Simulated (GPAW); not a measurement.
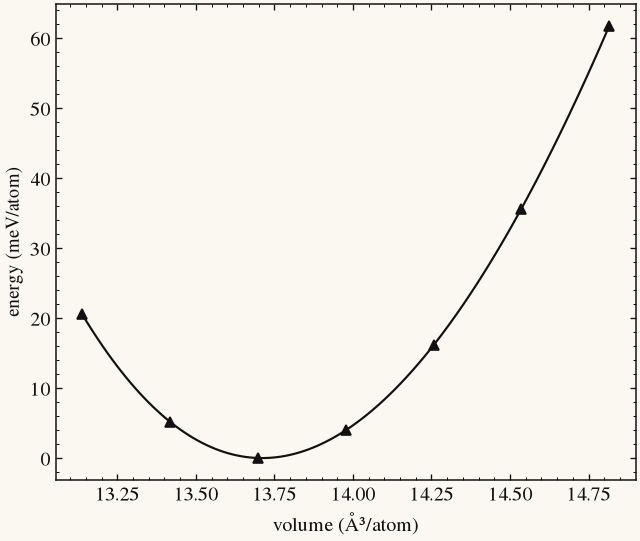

The figure shows the energy against volume.

How it was computed, with GPAW 26.7.0: PAW DFT in plane waves, on a grid or in atomic orbitals, no spin polarisation; energies at scaled volumes of the given cell, shape and fractions fixed, counted from the fit's minimum, third-order Birch-Murnaghan fit. Level: PBE.

For which of these solids was it computed?
A. Nb₂N, P-3m1 (No. 164)
B. ZnS, F-43m (No. 216)
C. InP, Fm-3m (No. 225)

A, Nb₂N: energy from 0.01 meV/atom to 61.79 meV/atom, V0 13.71 Å³/atom, B0 255 GPa. The others give: InP, energy from 0.07 meV/atom to 17.86 meV/atom, V0 21.14 Å³/atom, B0 74.3 GPa; ZnS, energy from 0.08 meV/atom to 35.33 meV/atom, V0 20.23 Å³/atom, B0 68.4 GPa.

For Nb₂N, limits of the calculation: the atomic fractions, and in a volume scan the shape, are frozen while scaling, which makes layered, chain and framework solids too stiff.

Timing: 3 timed runs behind this (PBE equation of state; inputs of 2 to 3 atoms) needed 2.6 to 7.3 min of wall time each, on one thread of Intel Xeon Platinum 8259CL (Skylake/Cascade Lake) or Intel Xeon Platinum 8488C (Sapphire Rapids). The hosts were shared, so the times are rough.
